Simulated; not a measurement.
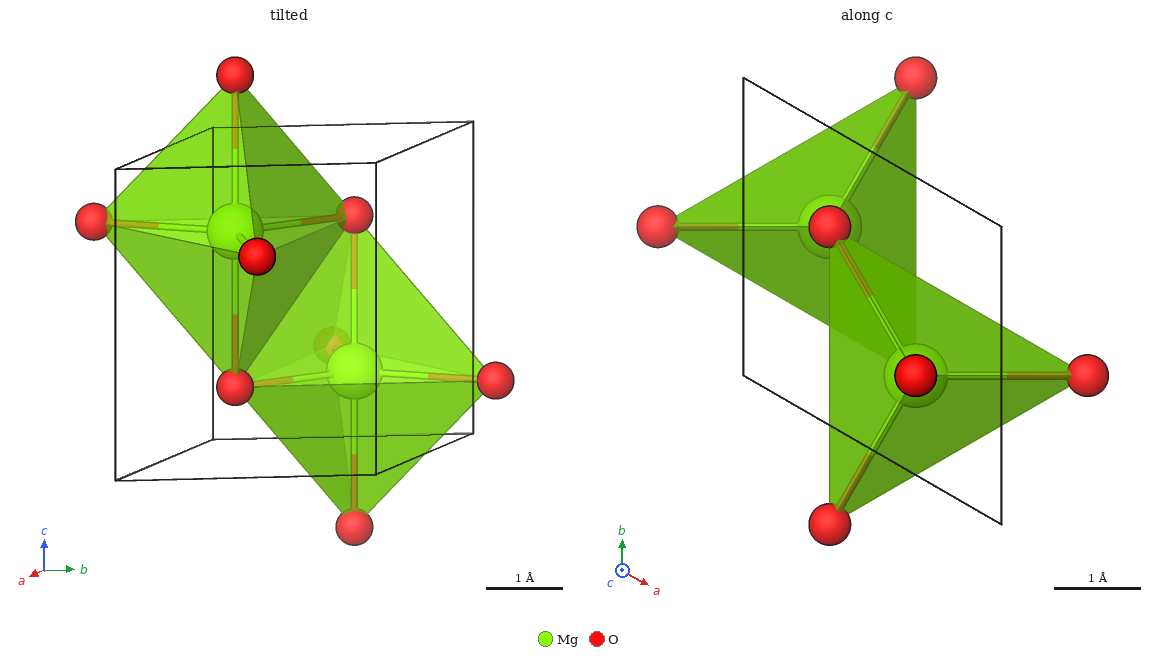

Drawn in the polyhedral manner and seen slightly off an axis and along the c axis. The edges of the simulation cell are marked. A few atoms beyond the faces are included.

Input used:
```yaml
crystal:
  lattice:
    - [3.4840796111, 0.0, 0.0]
    - [-1.7420398056, 3.017301452, 0.0]
    - [0.0, 0.0, 4.1853171324]
  atoms:
    - { symbol: Mg, position: [0.6666666667, 0.3333333333, 0.75] }
    - { symbol: Mg, position: [0.3333333333, 0.6666666667, 0.25] }
    - { symbol: O, position: [0.6666666667, 0.3333333333, 0.25] }
    - { symbol: O, position: [0.3333333333, 0.6666666667, 0.75] }
kpoints:
  mp_grid: { grid: [6, 6, 4] }
hamiltonian:
  xc: pbe
scf:
  occupations: { method: fixed }
gw:
  n_empty_bands: 165
  ecut_chi: 140
  qp_bands: [v2, c2]
  qp_kpoints: band_edges
  screening: { model: contour_deformation }
```
Run as:
```sh
dft run input.yaml --threads 2 --pin off --max-ram 3686MiB --backend cpu --events-out ev --progress --plain --runs-dir out
```

All computed values are from the program, G0W0 on PBE, plane waves, PAW. Settings: a cutoff energy of 420 eV, a 6×6×4 mesh of k-points, no spin polarisation.

Question: What is the band gap, if any?

Answer: An insulator with a GW gap of 5.55 eV on the k-mesh; by the Kohn–Sham levels that the GW step starts from, with a gap of 3.45 eV, direct.

It goes back to a structure listed in the Materials Project. Earlier steps of the study may have refined or changed the cell and positions. A calculation with the program used it as input.

Time and hardware: the run behind this (4 atoms in its input) took 98 s (wall time) on 2 threads of Arm Neoverse V1, with a peak memory of 0.44 GiB. The host was shared, and the program was a development build.
